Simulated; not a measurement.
**Single-point calculation, with input and output: ZrTi (part 2 of 2)**

ZrTi (P4/mmm, 2 atoms in the cell); DFT, LDA, PAW with the program's default frozen-core files, scalar-relativistic, spin-polarised; cutoff 420 eV, 12×12×9 k-mesh, Fermi–Dirac smearing of 0.1 eV, collinear spins. The structure derives from a Materials Project entry. It belongs to a series of runs on one base structure; here: free moments from the typed start, PAW files.

Geometry of the input (Å; fractional positions):
```
3.1119  0.0000  0.0000
0.0000  3.1119  0.0000
0.0000  0.0000  4.1978
Zr 0.5000  0.5000  0.5000
Ti 0.0000  0.0000  0.0000
```

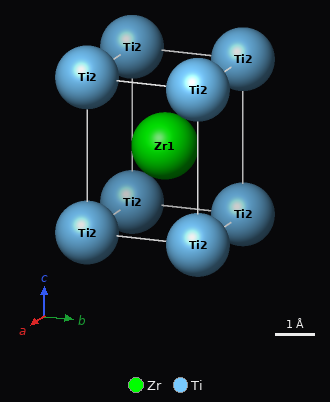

**Figure 1.** The input geometry (spheres-only view of the cell of the calculation, seen slightly off an axis; atoms are numbered from 1 in the order of the input).

**The program's output, continued**
```
SCF iter   1: F=—  HF=-6527.648254 eV  |F-HF|=—  |Δ(HF+E_count)|=         —  Δρ=5.94e-2 (↑5.94e-2 ↓2.52e-2)  dr2=1.14e0  dr2_m=5.68e-1  M=0.814 μB ∫|m|=0.814 μB  β_m=0.30  ethr=3.10e-3  ⟨swp⟩=4.7  Hψ=19861  notcnv=0
preconditioner: auto → none  [metal: Δε(μ)=0.009 eV  Ē_g=3.507 eV  σ=0.100 eV  W_gap=0.02  n_scr=6 (ndim 8)  ℏωp=16.5 eV  f_vac=0.000  D(μ)=3.08/eV (n_scr^D=36)  sad-step TF]
SCF iter   2: F=—  HF=-6527.545027 eV  |F-HF|=—  |Δ(HF+E_count)|=   1.03e-1  Δρ=3.60e-2 (↑3.60e-2 ↓2.12e-2)  dr2=2.42e-1  dr2_m=2.80e-1  M=0.768 μB ∫|m|=0.768 μB  β_m=0.30  ethr=3.10e-3  ⟨swp⟩=2.0  Hψ=7987  notcnv=0
SCF iter   3: F=—  HF=-6527.530972 eV  |F-HF|=—  |Δ(HF+E_count)|=   1.41e-2  Δρ=2.69e-2 (↑2.69e-2 ↓1.80e-2)  dr2=1.73e-1  dr2_m=1.71e-1  M=0.658 μB ∫|m|=0.658 μB  β_m=0.30  ethr=1.01e-3  ⟨swp⟩=2.2  Hψ=7347  notcnv=0
SCF iter   4: F=—  HF=-6527.533997 eV  |F-HF|=—  |Δ(HF+E_count)|=   3.03e-3  Δρ=1.70e-2 (↑1.49e-2 ↓1.70e-2)  dr2=6.69e-3  dr2_m=9.18e-2  M=0.600 μB ∫|m|=0.600 μB  β_m=0.30  ethr=7.21e-4  ⟨swp⟩=2.1  Hψ=6861  notcnv=0
SCF iter   5: F=—  HF=-6527.550728 eV  |F-HF|=—  |Δ(HF+E_count)|=   1.67e-2  Δρ=1.31e-2 (↑1.31e-2 ↓1.22e-2)  dr2=3.87e-3  dr2_m=5.95e-2  M=0.520 μB ∫|m|=0.520 μB  β_m=0.30  ethr=2.79e-5  ⟨swp⟩=2.0  Hψ=9594  notcnv=0
SCF iter   6: F=—  HF=-6527.561288 eV  |F-HF|=—  |Δ(HF+E_count)|=   1.06e-2  Δρ=1.03e-2 (↑9.58e-3 ↓1.03e-2)  dr2=9.08e-4  dr2_m=3.69e-2  M=0.461 μB ∫|m|=0.461 μB  β_m=0.30  ethr=1.61e-5  ⟨swp⟩=2.0  Hψ=5718  notcnv=0
SCF iter   7: F=—  HF=-6527.568363 eV  |F-HF|=—  |Δ(HF+E_count)|=   7.08e-3  Δρ=8.16e-3 (↑8.16e-3 ↓8.08e-3)  dr2=1.25e-5  dr2_m=2.46e-2  M=0.405 μB ∫|m|=0.405 μB  β_m=0.30  ethr=3.79e-6  ⟨swp⟩=1.9  Hψ=6730  notcnv=0
SCF iter   8: F=—  HF=-6527.573219 eV  |F-HF|=—  |Δ(HF+E_count)|=   4.86e-3  Δρ=6.69e-3 (↑6.65e-3 ↓6.69e-3)  dr2=5.13e-6  dr2_m=1.66e-2  M=0.358 μB ∫|m|=0.358 μB  β_m=0.30  ethr=5.22e-8  ⟨swp⟩=2.0  Hψ=8391  notcnv=0
SCF iter   9: F=—  HF=-6527.576636 eV  |F-HF|=—  |Δ(HF+E_count)|=   3.42e-3  Δρ=5.55e-3 (↑5.55e-3 ↓5.55e-3)  dr2=2.07e-7  dr2_m=1.15e-2  M=0.316 μB ∫|m|=0.316 μB  β_m=0.30  ethr=2.14e-8  ⟨swp⟩=2.0  Hψ=8581  notcnv=0
Mixer restart at iter 9: flushing history
spin-set hold released at iteration 9 (site moments contracting): the magnetisation degrees of freedom join the quasi-Newton model from the next iteration; the mixer history was flushed
SCF iter  10: F=—  HF=-6527.579106 eV  |F-HF|=—  |Δ(HF+E_count)|=   2.47e-3  Δρ=4.70e-3 (↑4.70e-3 ↓4.65e-3)  dr2=4.78e-6  dr2_m=8.14e-3  M=0.279 μB ∫|m|=0.279 μB  β_m=0.41  ethr=4.17e-10  ⟨swp⟩=9.8  Hψ=34835  notcnv=0
SCF iter  11: F=—  HF=-6527.585114 eV  |F-HF|=—  |Δ(HF+E_count)|=   6.01e-3  Δρ=2.66e-3 (↑1.61e-3 ↓2.66e-3)  dr2=1.83e-3  dr2_m=1.60e-3  M=0.147 μB ∫|m|=0.148 μB  β_m=0.55  ethr=8.64e-10  ⟨swp⟩=3.5  Hψ=12589  notcnv=0
SCF iter  12: F=—  HF=-6527.586789 eV  |F-HF|=—  |Δ(HF+E_count)|=   1.68e-3  Δρ=1.72e-3 (↑1.72e-3 ↓5.42e-4)  dr2=2.72e-3  dr2_m=3.26e-4  M=0.063 μB ∫|m|=0.065 μB  β_m=0.52  ethr=8.64e-10  ⟨swp⟩=3.5  Hψ=13192  notcnv=0
SCF iter  13: F=—  HF=-6527.586879 eV  |F-HF|=—  |Δ(HF+E_count)|=   8.98e-5  Δρ=7.47e-4 (↑7.47e-4 ↓4.40e-4)  dr2=1.15e-4  dr2_m=1.27e-4  M=0.037 μB ∫|m|=0.040 μB  β_m=0.76  ethr=8.64e-10  ⟨swp⟩=3.1  Hψ=12140  notcnv=0
SCF iter  14: F=—  HF=-6527.587077 eV  |F-HF|=—  |Δ(HF+E_count)|=   1.98e-4  Δρ=1.58e-4 (↑1.58e-4 ↓1.11e-4)  dr2=2.38e-5  dr2_m=4.54e-6  M=0.002 μB ∫|m|=0.006 μB  β_m=0.63  ethr=8.64e-10  ⟨swp⟩=3.1  Hψ=11846  notcnv=0
SCF iter  15: F=—  HF=-6527.587073 eV  |F-HF|=—  |Δ(HF+E_count)|=   3.70e-6  Δρ=5.80e-5 (↑5.80e-5 ↓5.55e-5)  dr2=4.49e-8  dr2_m=1.19e-6  M=-0.004 μB ∫|m|=0.004 μB  β_m=0.82  ethr=4.17e-10  ⟨swp⟩=5.7  Hψ=31498  notcnv=0
SCF iter  16: F=—  HF=-6527.587076 eV  |F-HF|=—  |Δ(HF+E_count)|=   2.59e-6  Δρ=2.09e-5 (↑2.03e-5 ↓2.09e-5)  dr2=6.98e-9  dr2_m=1.57e-7  M=-0.002 μB ∫|m|=0.002 μB  β_m=0.91  ethr=1.87e-10  ⟨swp⟩=8.0  Hψ=28893  notcnv=0
iter 17 did not close the SCF: its close was put off for a magnetic moment that had not settled (scf_convergence_deferred on its scf_iter line)
SCF iter  17: F=-6527.587076 eV  HF=-6527.587076 eV  |F-HF|=6.37e-11  |Δ(HF+E_count)|=   4.23e-7  Δρ=3.39e-6 (↑3.39e-6 ↓3.18e-6)  dr2=4.71e-9  dr2_m=3.28e-9  M=-0.000 μB ∫|m|=0.000 μB  β_m=0.86  ethr=2.91e-11  ⟨swp⟩=6.6  Hψ=24762  notcnv=0
iter 18 did not close the SCF: its close was put off for a magnetic moment that had not settled (scf_convergence_deferred on its scf_iter line)
SCF iter  18: F=-6527.587076 eV  HF=-6527.587076 eV  |F-HF|=9.91e-11  |Δ(HF+E_count)|=   6.59e-9  Δρ=1.20e-6 (↑9.97e-7 ↓1.20e-6)  dr2=5.88e-10  dr2_m=3.45e-10  M=-0.000 μB ∫|m|=0.000 μB  β_m=0.80  ethr=1.96e-11  ⟨swp⟩=4.0  Hψ=24061  notcnv=0
SCF iter  19: F=-6527.587076 eV  HF=-6527.587076 eV  |F-HF|=5.46e-12  |Δ(HF+E_count)|=  6.73e-10  Δρ=6.72e-8 (↑5.52e-8 ↓6.72e-8)  dr2=1.22e-12  dr2_m=1.08e-12  M=-0.000 μB ∫|m|=0.000 μB  ethr=2.45e-12  ⟨swp⟩=3.8  Hψ=21231  notcnv=0
WARN: the starting moments were not kept: the SCF closed with an absolute magnetisation of 2.7e-6 μB, where they sum to 2 μB in size (2 sites). That is at most 0.1 of that sum. Measured as dr2_m measures the in/out step, that magnetisation stands 1.3e-12 eV from none, at or under the dr2_threshold of 1.0e-7 eV: it is no larger than a step whose dr2_m would equal this threshold. The system may hold no moment; this SCF shows only that its start led to no more than that. To try another start: raise the starting moments (crystal.atoms[].spin, magnetization.per_species, magnetization.initial_magnetization, or on a non-collinear deck that types none of these the spinor_matrix: blocks that start its atoms; where the total moment is fixed, keep their sum and leave initial_magnetization as it is; typed ones take the place of any that the run laid by itself, positive ones on a crystal's lanthanoids without a Hubbard term where scf.initial_density.shell_occupations: [] is typed) or, if the notice of its spin-set hold's release reads "site moments contracting" or "site moments show no strong build", lengthen the hold (scf.mixing.spin_hold: { on: { confirm: 4 } }). Each may lead to a state that holds a moment. A second SCF, from the converged charge density, with the starting moments and any scf.initial_density.shell_occupations laid on it anew, would have followed, and was not run: the deck does not ask for one (magnetization.retry_lost_moments is false, the default). To let it run, set magnetization.retry_lost_moments: true and run the deck again, where that key's refused combinations let it; where memory then withholds it, that run's warning says so.
SCF 1 converged in 19 iterations: F = -6527.587076 eV  dr2 = 1.22e-12
  greatest PAW one-centre occupation: 0.999 electrons in one spin orbital (limit 2), on the Ti atom at site 1 (counted from 0), in its partial waves of l = 0
SCF converged after 19 iterations
Magnetization: -0.0000 μB (12.0000 up, 12.0000 down)
Absolute magnetization: 0.0000 μB (∫|ρ↑−ρ↓|, with the PAW one-centre terms)
Spin contamination: 0.0000 ħ² per cell (⟨S²⟩ above its minimum at these occupations)
Per-site moments (μB) at R_I (Å): [(-4.286018267282392e-8, 1.254391913552546), (-1.6477675242179298e-6, 1.254391913552546)]
Free energy (F): -6527.587076 eV
Harris-Foulkes:  -6527.587076 eV  (|F-HF|=5.46e-12)
Internal energy: -6527.472528 eV  (E = F + TS)
E sigma→0 (E₀):  -6527.529802 eV
Entropy (-TS):   -0.114548 eV (-57.274 meV/atom)
Fermi energy:    13.319620 eV
--- Per-component energies (eV) ---
  E_band       = -256.468864
  E_kinetic    = 605.054569
  E_local      = -1470.644584  (includes V_loc(G=0)·N_el)
  E_nonlocal   = 97.354990
  E_hartree    = 539.259326
  E_xc         = -256.416409
  E_vxc        = -311.315655  (∫ρ·V_xc dr)
  E_paw        = -3848.322347  (= ΣΔE_a)
  E_vpaw       = -255.436981  (= ΣTr[D̂ρ^β])
  E_aug_tail   = 0.000128  (compensation charges beyond the density's cutoff)
  E_ewald      = -2194.454553
  E_core_change = 0.696351  (= ΣΔE_core)
  E_smearing   = -0.114548  (= −TS)
  E_closure    = -0.000000  (closes the sum)
  Σ components = -6527.587076   (vs F -6527.587076, Δ=0.00e0)
--- Forces (eV/Å), atoms counted from 1 ---
  atom   1  Zr     0.00000000     0.00000000     0.00000000
  atom   2  Ti    -0.00000000     0.00000000     0.00000000
  max |Σ_I F_I| component: 2.14e-29 eV/Å
--- Stress (GPa, compression-positive) ---
       -7.263508       0.000000       0.000000
        0.000000      -7.263508       0.000000
        0.000000       0.000000      -7.275651
  P = ⅓ Tr σ = -7.2676 GPa (-72.676 kbar)
--- Band table (eV; the first three rows and the last of 280) ---
  k-point 0 ↑: bands = ["-42.9037", "-34.9397", "-19.4996", "-19.3618", "-19.3618", "-13.0240", "-12.7042", "-12.7042", "7.5909", "10.5589", "11.2676", "14.0211", "14.0211", "14.4458", "15.4509", "16.2228", "16.8016"]
  k-point 1 ↑: bands = ["-42.9036", "-34.9399", "-19.4984", "-19.3615", "-19.3615", "-13.0324", "-12.7048", "-12.7048", "7.7339", "10.6077", "11.3373", "14.0808", "14.0808", "14.3102", "15.4717", "15.9761", "16.6108"]
  k-point 2 ↑: bands = ["-42.9034", "-34.9402", "-19.4954", "-19.3608", "-19.3608", "-13.0536", "-12.7063", "-12.7063", "8.1468", "10.7013", "11.5426", "13.9450", "14.2560", "14.2560", "15.3230", "15.5267", "16.2097"]
  k-point 139 ↓: bands = ["-42.8652", "-34.8041", "-19.5311", "-19.5311", "-19.4515", "-13.3071", "-13.3071", "-12.9271", "11.1936", "12.2531", "12.4058", "12.4058", "13.3330", "13.3330", "14.9949", "16.3999", "16.7280"]
--- Löwdin populations: 2 sites ---
  site symbol       q [e]    m [muB]
     0     Zr     12.1475    -0.0000
     1     Ti     11.6679    -0.0000
  spilling = 0.007689 (of n_electrons = 24.000000)
```

**File populations.tsv**
```
# site	symbol	l	j	q_up	q_dn
# orbitals = lowdin
# n_electrons = 24.000000
# spilling = 0.007689
0	Zr	0_4S	-	0.972153	0.972153
0	Zr	0_5S	-	0.421600	0.421600
0	Zr	1_4P	-	2.985116	2.985116
0	Zr	2_4D	-	1.694900	1.694900
1	Ti	0_3S	-	0.961626	0.961626
1	Ti	0_4S	-	0.425266	0.425266
1	Ti	1_3P	-	2.993124	2.993124
1	Ti	2_3D	-	1.453951	1.453953
```

**File rho_z.tsv**
```
# z_ang	rho[e/angstrom^3]	rho_spin[e/angstrom^3]
# format = dft-planar-average/11
# lattice	3.111935000	0.000000000	0.000000000
# lattice	0.000000000	3.111935000	0.000000000
# lattice	0.000000000	0.000000000	4.197765000
# sites	2
# site	40	1.555967500	1.555967500	2.098882500
# site	22	0.000000000	0.000000000	0.000000000
0.000000	1.173146e0	-1.512859e-7
0.139926	1.113207e0	-1.674343e-7
0.279851	9.413496e-1	-1.984503e-7
0.419777	6.984170e-1	-2.117365e-7
0.559702	4.631334e-1	-1.958906e-7
0.699628	3.031248e-1	-1.681135e-7
0.839553	2.294147e-1	-1.445412e-7
0.979479	2.116295e-1	-1.228771e-7
1.119404	2.287745e-1	-9.800159e-8
1.259329	2.855891e-1	-7.066928e-8
1.399255	3.923797e-1	-4.442992e-8
1.539181	5.432306e-1	-2.116259e-8
1.679106	7.027421e-1	3.135287e-9
1.819032	8.232568e-1	3.303579e-8
1.958957	8.834874e-1	6.261183e-8
2.098883	8.987997e-1	7.549610e-8
2.238808	8.834874e-1	6.261183e-8
2.378734	8.232568e-1	3.303579e-8
2.518659	7.027421e-1	3.135287e-9
2.658585	5.432306e-1	-2.116259e-8
2.798510	3.923797e-1	-4.442992e-8
2.938436	2.855891e-1	-7.066928e-8
3.078361	2.287745e-1	-9.800159e-8
3.218287	2.116295e-1	-1.228771e-7
3.358212	2.294147e-1	-1.445412e-7
3.498138	3.031248e-1	-1.681135e-7
3.638063	4.631334e-1	-1.958906e-7
3.777989	6.984170e-1	-2.117365e-7
3.917914	9.413496e-1	-1.984503e-7
4.057840	1.113207e0	-1.674343e-7
```

**File v_z.tsv**
```
# z_ang	v_es[eV]	v_tot_up[eV]	v_tot_dn[eV]
# format = dft-planar-average/11
# xc	lda
# density_cutoff_ev	1680
# datasets	Zr=:simpson_from_first_knot:soft:shift=-1684182	Ti=:simpson_from_first_knot:soft:shift=-1856575
# lattice	3.111935000	0.000000000	0.000000000
# lattice	0.000000000	3.111935000	0.000000000
# lattice	0.000000000	0.000000000	4.197765000
# sites	2
# site	40	1.555967500	1.555967500	2.098882500
# site	22	0.000000000	0.000000000	0.000000000
0.000000	4.359468e0	-7.600148e0	-7.600150e0
0.139926	4.612156e0	-7.275114e0	-7.275116e0
0.279851	5.345388e0	-6.315531e0	-6.315534e0
0.419777	6.492402e0	-4.786689e0	-4.786692e0
0.559702	7.945402e0	-2.843987e0	-2.843990e0
0.699628	9.486453e0	-8.126483e-1	-8.126513e-1
0.839553	1.077185e1	8.290804e-1	8.290777e-1
0.979479	1.134727e1	1.519846e0	1.519843e0
1.119404	1.096845e1	9.740886e-1	9.740868e-1
1.259329	9.706289e0	-7.097857e-1	-7.097870e-1
1.399255	7.545836e0	-3.469578e0	-3.469579e0
1.539181	4.748634e0	-6.940794e0	-6.940794e0
1.679106	1.858244e0	-1.046446e1	-1.046446e1
1.819032	-6.070951e-1	-1.341666e1	-1.341666e1
1.958957	-2.256304e0	-1.535045e1	-1.535045e1
2.098883	-2.838210e0	-1.602131e1	-1.602130e1
2.238808	-2.256304e0	-1.535045e1	-1.535045e1
2.378734	-6.070951e-1	-1.341666e1	-1.341666e1
2.518659	1.858244e0	-1.046446e1	-1.046446e1
2.658585	4.748634e0	-6.940794e0	-6.940794e0
2.798510	7.545836e0	-3.469578e0	-3.469579e0
2.938436	9.706289e0	-7.097857e-1	-7.097870e-1
3.078361	1.096845e1	9.740886e-1	9.740868e-1
3.218287	1.134727e1	1.519846e0	1.519843e0
3.358212	1.077185e1	8.290804e-1	8.290777e-1
3.498138	9.486453e0	-8.126483e-1	-8.126513e-1
3.638063	7.945402e0	-2.843987e0	-2.843990e0
3.777989	6.492402e0	-4.786689e0	-4.786692e0
3.917914	5.345388e0	-6.315531e0	-6.315534e0
4.057840	4.612156e0	-7.275114e0	-7.275116e0
```

**Key numbers**

```json
{"quantity": "outcome", "value": "converged"}
{"quantity": "space group (tolerance 0.01 Å)", "value": "P4/mmm (123)"}
{"quantity": "electrons treated", "value": "24"}
{"quantity": "free energy", "value": "−6527.5871 eV"}
{"quantity": "Fermi energy", "value": "13.320 eV"}
{"quantity": "net moment of the cell", "value": "0.00 μB"}
{"quantity": "integrated absolute moment", "value": "0.00 μB"}
{"quantity": "pressure", "value": "−7.27 GPa"}
{"quantity": "electronic character", "value": "metal"}
{"quantity": "largest force (length of the vector)", "value": "under 0.001 eV/Å"}
{"quantity": "hardware", "value": "1 thread of Intel Xeon @ 2.50GHz (Skylake/Cascade Lake), 64 GiB of memory available, shared host"}
{"quantity": "wall time", "value": "33 s"}
{"quantity": "peak memory", "value": "0.49 GiB"}
```

**Notes**

Warnings of the run: starting moments were lost or changed. The cell is under a tension of 7.3 GPa at this level, so it is not at its volume of zero pressure.
